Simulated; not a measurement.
## AsP: an electron-density study

Space group R3m. No gap opens at this level; semilocal functionals can close small gaps. The cell comes from a database of computed structures, not from a measurement.

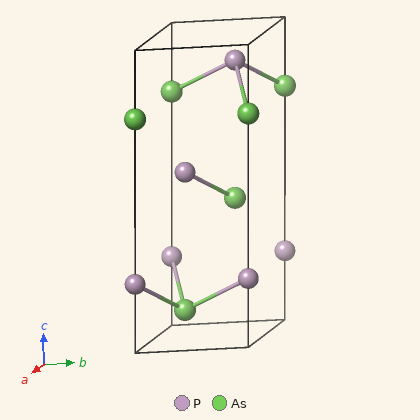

The conventional cell.

Input file:

```
crystal:
  lattice:
    - [1.8426322155, 1.0638442056, 3.3262746275]
    - [-1.8426322155, 1.0638442056, 3.3262746275]
    - [0.0, -2.1276884113, 3.3262746275]
  atoms:
    - { symbol: P, position: [0.772523, 0.772523, 0.772523] }
    - { symbol: As, position: [0.227477, 0.227477, 0.227477] }
basis:
  ecutwfc: 420
  fft_grid_basis: typed
kpoints:
  mp_grid: { grid: [12, 12, 12] }
hamiltonian:
  xc: pbe
scf:
  occupations: { method: gaussian, width: 0.05 }
output:
  forces: true
  stress: true
  eigenvalues: true
  bader: true
  write_density: true
  volumetric_format: npy
  elf: true
```

Command:

```sh
dft run input.yaml --threads 1 --pin off --max-ram 2560MiB --backend cpu --events-out ev --progress --plain --runs-dir out
```

The picture shows the conventional cell (a = 3.69 Å, b = 3.69 Å, c = 9.98 Å, α = 90.00°, β = 90.00°, γ = 120.00°).

Theory: DFT PBE, scalar-relativistic, plane waves, PAW.

Core electrons are frozen (PAW), so the maps are meaningful between the atoms, not at the nuclei.

## 1. Bonding charge

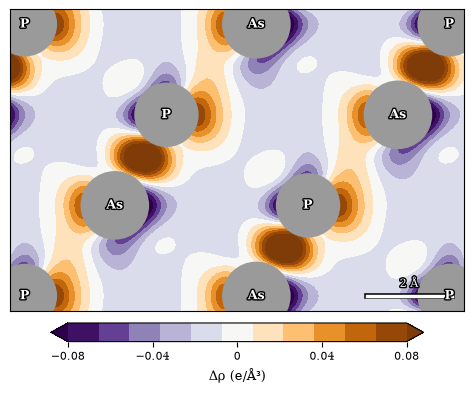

*Deformation density (self-consistent density less superposed neutral spherical atoms): a map on the (110) plane of the conventional cell, with grey discs over the atomic cores. Cores are masked to 0.8 Å (P) and 0.8 Å (As).*

> Describe the bonding charge.

As–P (2.45 Å): Δρ is +0.13 e/Å³ at the midpoint, where it peaks: a build-up of bond charge.
- Over the whole cell, outside the masked cores, the largest gain, 0.13 e/Å³, lies 1.2 Å from an arsenic nucleus and 1.2 Å from a phosphorus one, and the largest loss, 0.08 e/Å³, lies 0.9 Å from an arsenic nucleus.
- In all about 0.18 e an atom is rearranged against the free atoms.
- Bader charges: P −0.24 and As +0.24 e.

## 2. One group of states

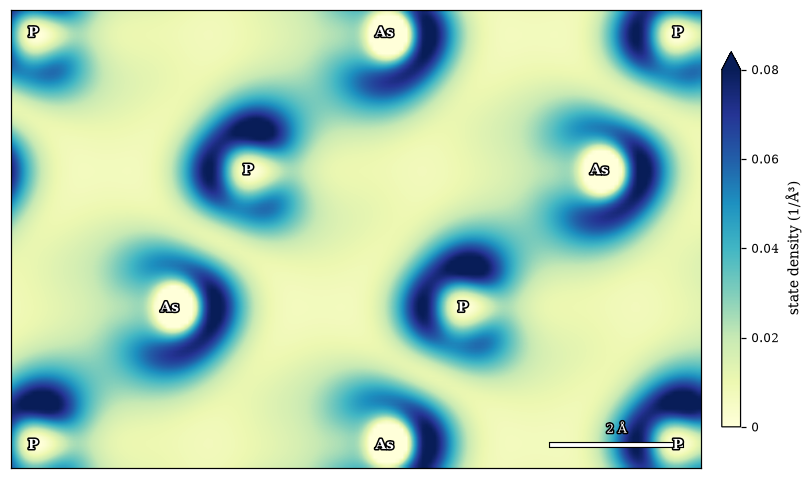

Density of the Kohn–Sham states from 0.0 to +1.2 eV about the Fermi level (the empty states just over the Fermi level), scaled to one electron a cell: a map on the (110) plane of the conventional cell.

> Describe these states.

Projected on a minimal set of atomic orbitals (Löwdin), they are As 4p (45 %), P 3p (40 %) and P 3s (10 %).
In space (atomic cells sized by Bader volumes) the density divides as P about 50 % and As about 50 %.

## 3. Change of volume

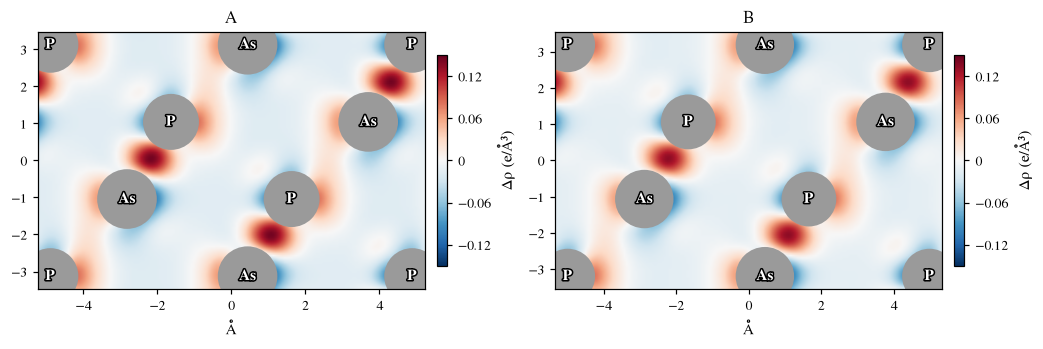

AsP: deformation density on the (110) plane of the conventional cell at two volumes, with the same fractional coordinates and one colour scale. Grey discs cover the cores. Panel A has 94 % of the volume of panel B.

> How do bonds, bonding charge and pressure respond to this change of volume?

From B to A, As–P goes from 2.45 to 2.40 Å, and Δρ at its midpoint from +0.13 to +0.14 e/Å³.
- The pressure is −0.3 GPa in B and 5.1 GPa in A.
- Bader charges stay at P −0.24 and As +0.24 e.
- The rearranged charge is 0.18 e an atom in B and 0.18 e in A.
- The scaled cell isn't relaxed: forces reach 0.4 eV/Å.

## 4. Moving an atom

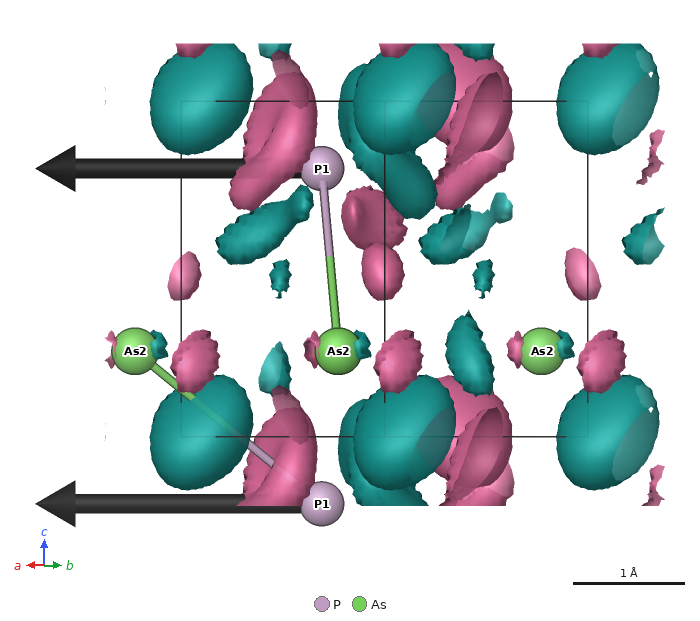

P1 was moved by 0.15 Å along [1 −1 0] in the axes of the cell drawn (arrow, not to scale). Change of the density less the rigid motion of the neutral atom's own density: teal surfaces at +0.015 and pink ones at −0.015 e/Å³, in the cell of the calculation (origin moved) seen along [110].

> How do the electrons respond beyond following the atom?

About 0.10 e is rearranged in the cell. Outside the cores the largest gain, 0.04 e/Å³, lies 1.0 Å from an arsenic nucleus and 1.4 Å from a phosphorus one, and the largest loss, 0.04 e/Å³, lies 1.1 Å from an arsenic nucleus and 1.5 Å from a phosphorus one.

> How much does the computed force on the atom change?

The force on it changes by 0.61 eV/Å along the move, against it: a stiffness of about 4 eV/Å² for this sublattice shift.

## 5. Putting it together

The two pressures give a mean stiffness −ΔP/Δln V of about 88 GPa over this range, with the atoms held at their fractional positions.

Time and hardware: 4 timed runs behind this (inputs of 2 atoms) took 19 s to 1.9 min of wall time each, on one thread of Arm Neoverse N1. The hosts were shared, so the times are rough. The program was a development build.
